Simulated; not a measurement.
# From Sr to Mg

System: Sr (P6₃/mmc, 4 atoms in the cell).
Method of run A: DFT PBEsol, scalar-relativistic, plane waves, PAW, no spin polarisation.
System of run B: Mg (4 atoms in the cell).

On run A: The structure was made by swapping elements on the sites of another compound; it need not be a known phase. On run B: The structure was made by swapping elements on the sites of another compound; it need not be a known phase. It belongs to a series of runs on one base structure; here: Co -> Mg on all its sites. Text and figures count atoms from 1; the logs count them from 0 in places.

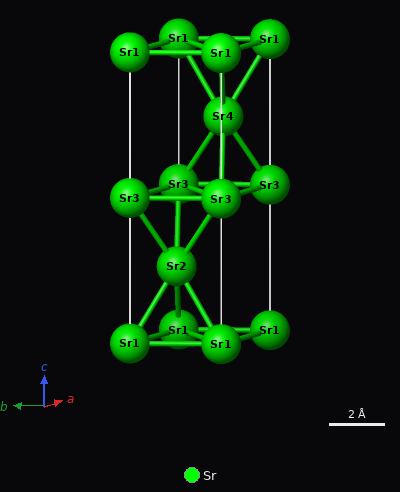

The structure as given in the input (ball-and-stick view of the cell of the calculation, seen at an oblique angle; atoms are numbered from 1 in the order of the input). An atom can appear more than once, as a periodic image. Near neighbours in the periodic cell (some may lie outside the picture): Sr has 12 Sr at 3.30 to 3.32 Å.

### Input, run A
```yaml
crystal:
  lattice:
    - [3.3177634621, 0.0, 0.0]
    - [-1.6588817311, 2.8732674419, 0.0]
    - [0.0, 0.0, 10.7630087011]
  atoms:
    - { symbol: Sr, position: [0.0, 0.0, 0.0] }
    - { symbol: Sr, position: [0.3333333333, 0.6666666667, 0.25] }
    - { symbol: Sr, position: [0.0, 0.0, 0.5] }
    - { symbol: Sr, position: [0.6666666667, 0.3333333333, 0.75] }
basis:
  ecutwfc: 420
kpoints:
  mp_grid: { grid: [6, 6, 2] }
hamiltonian:
  xc: pbesol
scf:
  occupations: { method: gaussian, width: 0.1 }
output:
  forces: true
  stress: true
  eigenvalues: true
```

Launched with:
```bash
dft run input.yaml --threads 1 --pin off --max-ram 2560MiB --backend cpu --events-out ev --progress --plain --runs-dir out
```

Hardware: 1 thread of Intel Xeon @ 2.50GHz (Skylake/Cascade Lake), 189 GiB of memory available, shared host.

### Output, shortened to warnings, some set-up lines, iterations and results (run A)
```
Basis set: ecut = 420 eV, 2039 PW (Γ), exchange–correlation on 48×48×144 points (8 copies of the dense FFT grid, shifted against one another)
Symmetry: 24 space group operations
k-points: 14 of 72
Initial density: superposition of atomic densities (neutral atoms: chi_scale 0, normalization atom), corrected by the library's trained network
[...]
SCF iter   1: F=—  HF=-13963.831520 eV  |F-HF|=—  |Δ(HF+E_count)|=         —  Δρ=3.24e-3  dr2=1.21e-2  ethr=1.77e-3  ⟨swp⟩=8.5  Hψ=1811  notcnv=0
SCF iter   2: F=—  HF=-13963.827167 eV  |F-HF|=—  |Δ(HF+E_count)|=   4.35e-3  Δρ=1.90e-3  dr2=4.52e-3  ethr=3.03e-5  ⟨swp⟩=2.1  Hψ=610  notcnv=0
SCF iter   3: F=—  HF=-13963.825949 eV  |F-HF|=—  |Δ(HF+E_count)|=   1.22e-3  Δρ=4.36e-4  dr2=1.16e-4  ethr=1.13e-5  ⟨swp⟩=2.1  Hψ=557  notcnv=0
SCF iter   4: F=—  HF=-13963.825941 eV  |F-HF|=—  |Δ(HF+E_count)|=   8.00e-6  Δρ=1.35e-4  dr2=1.60e-5  ethr=2.90e-7  ⟨swp⟩=2.1  Hψ=440  notcnv=0
SCF iter   5: F=—  HF=-13963.825923 eV  |F-HF|=—  |Δ(HF+E_count)|=   1.85e-5  Δρ=2.00e-5  dr2=3.51e-7  ethr=3.99e-8  ⟨swp⟩=2.6  Hψ=611  notcnv=0
SCF iter   6: F=-13963.825923 eV  HF=-13963.825923 eV  |F-HF|=6.73e-10  |Δ(HF+E_count)|=   4.14e-8  Δρ=3.89e-6  dr2=1.59e-8  ethr=2.50e-10  ⟨swp⟩=7.3  Hψ=1680  notcnv=0
SCF 1 converged in 6 iterations: F = -13963.825923 eV  dr2 = 1.59e-8
SCF converged after 6 iterations
Free energy (F): -13963.825923 eV
Harris-Foulkes:  -13963.825923 eV  (|F-HF|=6.73e-10)
Internal energy: -13963.785430 eV  (E = F + TS)
E sigma→0 (E₀):  -13963.805676 eV
Entropy (-TS):   -0.040493 eV (-10.123 meV/atom)
Fermi energy:    12.410272 eV
--- Per-component energies (eV) ---
  E_band       = -216.337420
  E_kinetic    = 1003.669365
  E_local      = -2168.983518  (includes V_loc(G=0)·N_el)
  E_nonlocal   = 817.173775
  E_hartree    = 477.114214
  E_xc         = -694.413461
  E_vxc        = -657.011678  (∫ρ·V_xc dr)
  E_paw        = -10578.480936  (= ΣΔE_a)
  E_vpaw       = -165.412262  (= ΣTr[D̂ρ^β])
  E_aug_tail   = -0.000007  (compensation charges beyond the density's cutoff)
  E_ewald      = -2820.402253
  E_core_change = 0.537390  (= ΣΔE_core)
  E_smearing   = -0.040493  (= −TS)
  E_closure    = -0.000000  (closes the sum)
  Σ components = -13963.825923   (vs F -13963.825923, Δ=0.00e0)
--- Forces (eV/Å), atoms counted from 1 ---
  atom   1  Sr     0.00000000    -0.00000000     0.00000000
  atom   2  Sr     0.00000000     0.00000000    -0.00000000
  atom   3  Sr     0.00000000     0.00000000     0.00000000
  atom   4  Sr     0.00000000    -0.00000000     0.00000000
  max |Σ_I F_I| component: 6.48e-17 eV/Å
--- Stress (GPa, compression-positive) ---
       23.349058      -0.000000      -0.000000
       -0.000000      23.349058      -0.000000
       -0.000000      -0.000000      23.891628
  P = ⅓ Tr σ = 23.5299 GPa (235.299 kbar)
```

For run B the input was changed thus:
```diff
-    - [3.3177634621, 0.0, 0.0]
-    - [-1.6588817311, 2.8732674419, 0.0]
-    - [0.0, 0.0, 10.7630087011]
+    - [2.6484619983, 0.0, 0.0]
+    - [-1.3242309992, 2.2936353715, 0.0]
+    - [0.0, 0.0, 8.5917576277]
-    - { symbol: Sr, position: [0.0, 0.0, 0.0] }
-    - { symbol: Sr, position: [0.3333333333, 0.6666666667, 0.25] }
-    - { symbol: Sr, position: [0.0, 0.0, 0.5] }
-    - { symbol: Sr, position: [0.6666666667, 0.3333333333, 0.75] }
+    - { symbol: Mg, position: [0.0, 0.0, 0.0] }
+    - { symbol: Mg, position: [0.3333333333, 0.6666666667, 0.25] }
+    - { symbol: Mg, position: [0.0, 0.0, 0.5] }
+    - { symbol: Mg, position: [0.6666666667, 0.3333333333, 0.75] }
```

Predict how the results change.

The total energies belong to different systems, so their difference says nothing on which is more stable or more accurate. The pressure goes from 23.53 to 58.53 GPa. The volume per atom goes from 25.65 to 13.05 Å³. The SCF takes 7 iterations against 6. The plane waves at Γ go from 2039 to 1031. On the same kind of shared host run B took about 0.68 times as long.

### Output, shortened to warnings, some set-up lines, iterations and results (run B)
```
Basis set: ecut = 420 eV, 1031 PW (Γ), exchange–correlation on 36×36×120 points (8 copies of the dense FFT grid, shifted against one another)
Symmetry: 24 space group operations
k-points: 14 of 72
Initial density: superposition of atomic densities (neutral atoms: chi_scale 0, normalization atom), corrected by the library's trained network
[...]
SCF iter   1: F=—  HF=-7643.597640 eV  |F-HF|=—  |Δ(HF+E_count)|=         —  Δρ=4.32e-3  dr2=7.19e-3  ethr=1.77e-3  ⟨swp⟩=5.4  Hψ=1484  notcnv=0
SCF iter   2: F=—  HF=-7643.593282 eV  |F-HF|=—  |Δ(HF+E_count)|=   4.36e-3  Δρ=2.32e-3  dr2=2.79e-3  ethr=1.80e-5  ⟨swp⟩=2.8  Hψ=732  notcnv=0
SCF iter   3: F=—  HF=-7643.592385 eV  |F-HF|=—  |Δ(HF+E_count)|=   8.97e-4  Δρ=4.31e-4  dr2=2.49e-4  ethr=6.96e-6  ⟨swp⟩=2.9  Hψ=620  notcnv=0
SCF iter   4: F=—  HF=-7643.592328 eV  |F-HF|=—  |Δ(HF+E_count)|=   5.67e-5  Δρ=2.03e-4  dr2=5.95e-5  ethr=6.22e-7  ⟨swp⟩=1.9  Hψ=382  notcnv=0
SCF iter   5: F=—  HF=-7643.592313 eV  |F-HF|=—  |Δ(HF+E_count)|=   1.52e-5  Δρ=8.71e-5  dr2=1.07e-5  ethr=1.49e-7  ⟨swp⟩=1.9  Hψ=375  notcnv=0
SCF iter   6: F=—  HF=-7643.592310 eV  |F-HF|=—  |Δ(HF+E_count)|=   2.89e-6  Δρ=2.03e-5  dr2=5.26e-7  ethr=2.67e-8  ⟨swp⟩=1.9  Hψ=378  notcnv=0
SCF iter   7: F=-7643.592310 eV  HF=-7643.592310 eV  |F-HF|=4.37e-9  |Δ(HF+E_count)|=   1.43e-7  Δρ=2.20e-6  dr2=6.20e-9  ethr=2.50e-10  ⟨swp⟩=5.4  Hψ=1286  notcnv=0
SCF 1 converged in 7 iterations: F = -7643.592310 eV  dr2 = 6.20e-9
SCF converged after 7 iterations
Free energy (F): -7643.592310 eV
Harris-Foulkes:  -7643.592310 eV  (|F-HF|=4.37e-9)
Internal energy: -7643.579055 eV  (E = F + TS)
E sigma→0 (E₀):  -7643.585682 eV
Entropy (-TS):   -0.013256 eV (-3.314 meV/atom)
Fermi energy:    11.427117 eV
--- Per-component energies (eV) ---
  E_band       = -1175.942970
  E_kinetic    = 320.090362
  E_local      = -5521.836343  (includes V_loc(G=0)·N_el)
  E_nonlocal   = 387.077349
  E_hartree    = 1944.536523
  E_xc         = -123.853284
  E_vxc        = -160.948016  (∫ρ·V_xc dr)
  E_paw        = -1116.673801  (= ΣΔE_a)
  E_vpaw       = -89.399559  (= ΣTr[D̂ρ^β])
  E_aug_tail   = -0.000012  (compensation charges beyond the density's cutoff)
  E_ewald      = -3533.155299
  E_core_change = 0.235449  (= ΣΔE_core)
  E_smearing   = -0.013256  (= −TS)
  E_closure    = -0.000000  (closes the sum)
  Σ components = -7643.592310   (vs F -7643.592310, Δ=0.00e0)
--- Forces (eV/Å), atoms counted from 1 ---
  atom   1  Mg    -0.00000000    -0.00000000    -0.00000000
  atom   2  Mg    -0.00000000     0.00000000     0.00000000
  atom   3  Mg    -0.00000000     0.00000000     0.00000000
  atom   4  Mg    -0.00000000     0.00000000     0.00000000
  max |Σ_I F_I| component: 1.85e-17 eV/Å
--- Stress (GPa, compression-positive) ---
       57.265646       0.000000       0.000000
        0.000000      57.265646       0.000000
        0.000000       0.000000      61.068704
  P = ⅓ Tr σ = 58.5333 GPa (585.333 kbar)
```

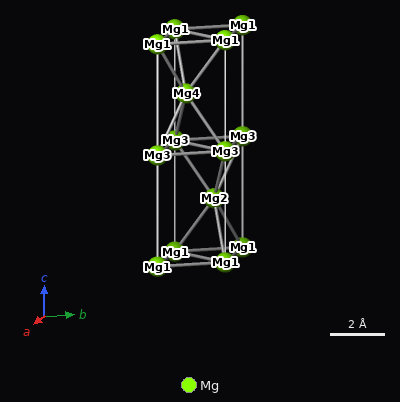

The input structure of run B (ball-and-stick view of the cell of the calculation, seen slightly off an axis; atoms are numbered from 1 in the order of the input). An atom can appear more than once, as a periodic image.

### The two runs side by side

| quantity | run A | run B |
| --- | --- | --- |
| outcome | converged | converged |
| free energy per atom (eV) | −3490.9565 | −1910.8981 |
| energy per atom, smearing taken to zero (eV) | −3490.9514 | −1910.8964 |
| gap on the mesh (eV) | 0.00 | 0.00 |
| pressure (GPa) | 23.53 | 58.53 |
| volume per atom (Å³) | 25.65 | 13.05 |
| largest force (eV/Å) | 0.000 | 0.000 |
| SCF iterations | 6 | 7 |
| irreducible k-points | 14 | 14 |
| plane waves at Γ | 2039 | 1031 |
| wall time (shared host) | 3 s | 2.1 s |

For run A: The cell is under a pressure of 24 GPa at this level, so it is not at its volume of zero pressure. For run B: The cell is under a pressure of 59 GPa at this level, so it is not at its volume of zero pressure.
